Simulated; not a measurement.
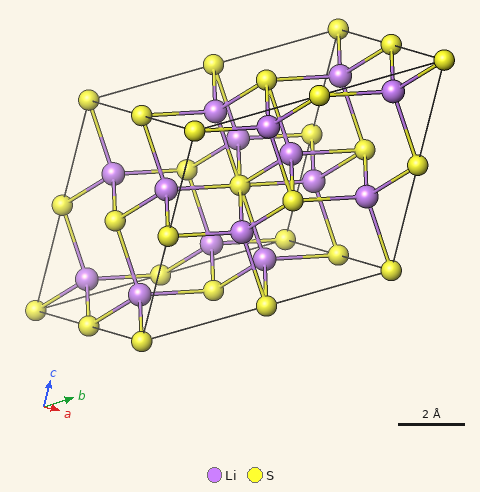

Starting frame of a dynamics run of Li$_{2}$S with a Li vacancy (23 atoms in the cell, charge -1). A ball-and-stick model of the reduced simulation cell, seen slightly off an axis. Bonds to atoms that aren't drawn are left out. Lengths and directions refer to the drawn axes.

Method: DFT PBE, scalar-relativistic, plane waves, PAW.

The input:
```yaml
crystal:
  lattice:
    - [0.0, 5.708, 5.708]
    - [5.708, 0.0, 5.708]
    - [5.708, 5.708, 0.0]
  atoms:
    - { symbol: Li, position: [0.125, 0.125, 0.125] }
    - { symbol: S, position: [0.0, 0.0, 0.0] }
    - { symbol: Li, position: [0.125, 0.125, 0.625] }
    - { symbol: Li, position: [0.375, 0.375, 0.875] }
    - { symbol: S, position: [0.0, 0.0, 0.5] }
    - { symbol: Li, position: [0.125, 0.625, 0.125] }
    - { symbol: Li, position: [0.375, 0.875, 0.375] }
    - { symbol: S, position: [0.0, 0.5, 0.0] }
    - { symbol: Li, position: [0.125, 0.625, 0.625] }
    - { symbol: Li, position: [0.375, 0.875, 0.875] }
    - { symbol: S, position: [0.0, 0.5, 0.5] }
    - { symbol: Li, position: [0.625, 0.125, 0.125] }
    - { symbol: Li, position: [0.875, 0.375, 0.375] }
    - { symbol: S, position: [0.5, 0.0, 0.0] }
    - { symbol: Li, position: [0.625, 0.125, 0.625] }
    - { symbol: Li, position: [0.875, 0.375, 0.875] }
    - { symbol: S, position: [0.5, 0.0, 0.5] }
    - { symbol: Li, position: [0.625, 0.625, 0.125] }
    - { symbol: Li, position: [0.875, 0.875, 0.375] }
    - { symbol: S, position: [0.5, 0.5, 0.0] }
    - { symbol: Li, position: [0.625, 0.625, 0.625] }
    - { symbol: Li, position: [0.875, 0.875, 0.875] }
    - { symbol: S, position: [0.5, 0.5, 0.5] }
total_charge: -1
basis:
  ecutwfc: 420.0
kpoints:
  mp_grid: { grid: [2, 2, 2] }
hamiltonian:
  xc: pbe
scf:
  occupations: { method: fermi_dirac, width: 0.05 }
  lower_state_search: "off"
md:
  timestep: 1
  n_steps: 80
  ensemble: nvt_langevin
  temperature: 700.0
  initial_velocities: maxwell_boltzmann
  seed: 595563
  friction: 0.02
```

Command:
```bash
dft run input.yaml --threads 1 --pin off --max-ram 3072MiB --backend cpu --events-out ev --progress --plain --runs-dir out
```

> Predict how the run goes.

Over the second half the temperature averages 586 K (spread ±82 K). The potential energy still changes at the end, so equilibrium isn't shown. The potential energy in the second half lies on average 90.9 meV per atom above the first frame. In the second half of the run the atoms are, in the root-mean-square, this far from where they began (common drift taken out): Li 0.35 Å, S 0.27 Å. The run lasts only 80 fs, too short to tell vibration from diffusion.

Along the run (each row but the first and the last is the mean over the interval that it begins):

| time (fs) | potential energy (meV/atom) | T (K) |
| --- | --- | --- |
| 0.0 | 0.0 | 670 |
| 10.0 | 30.9 | 490 |
| 20.0 | 51.2 | 446 |
| 30.0 | 57.9 | 623 |
| 40.0 | 71.6 | 701 |
| 50.0 | 91.9 | 542 |
| 60.0 | 102.0 | 530 |
| 70.0 | 97.6 | 571 |
| 80.0 | 95.1 | 610 |

The paths of the atoms:

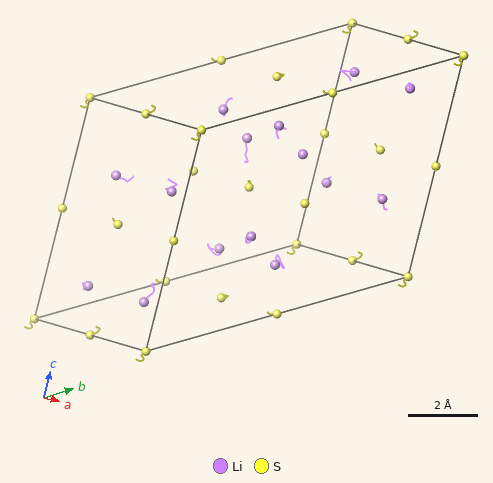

Limits of the set-up: the periodic images lie only 8.1 Å apart, so the values are limited by the cell's size; the cell is charged, on a uniform background, and energies carry no finite-size correction.

The run took 7.5 min on 1 thread of Arm Neoverse V2 (shared host), peak memory 0.69 GiB.
